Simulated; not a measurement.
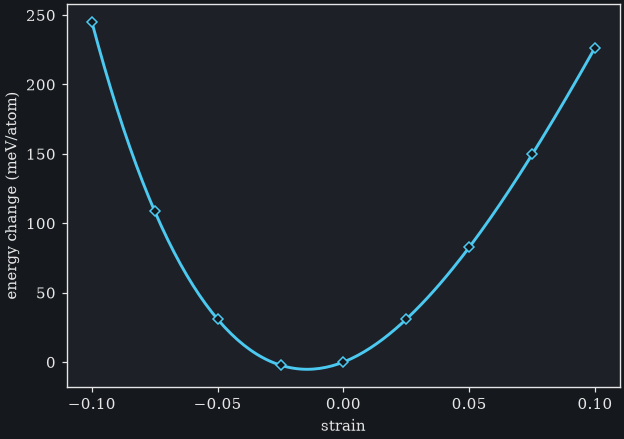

The figure shows the energy change against strain.

Method: homogeneous strain of a crystal along one Voigt pattern with engineering shear, fractional coordinates fixed, by plane-wave density functional theory with PAW datasets, free energies less that of the undisturbed cell; scalar-relativistic. Level: r2SCAN, no spin polarisation.

> For which of these solids was it computed?
A. Ge, Cmmm (No. 65), 19.6 Å³/atom, strain pattern [1, 1, 0, 0, 0, 0]
B. Ti, Im-3m (No. 229), 17.2 Å³/atom, strain pattern [0, 1, 0, 0, 0, 0]
C. TaN, Fm-3m (No. 225), 10.6 Å³/atom, strain pattern [0, 1, 0, 0, 0, 0]

A, Ge: energy change from −2 meV/atom to 245 meV/atom. The others give: TaN, energy change from 0 meV/atom to 1051 meV/atom; Ti, energy change from 0.00 meV/atom to 58.71 meV/atom.

For Ge, limits of the calculation: reference crystal is not relaxed.

Timing: 25 of the runs behind this (r2SCAN single point) took 12 to 47 s of wall time each (median 29 s), on one thread of Arm Neoverse V1 or Intel Xeon Platinum 8488C (Sapphire Rapids). The hosts were shared, so the times are rough. The program was a development build.
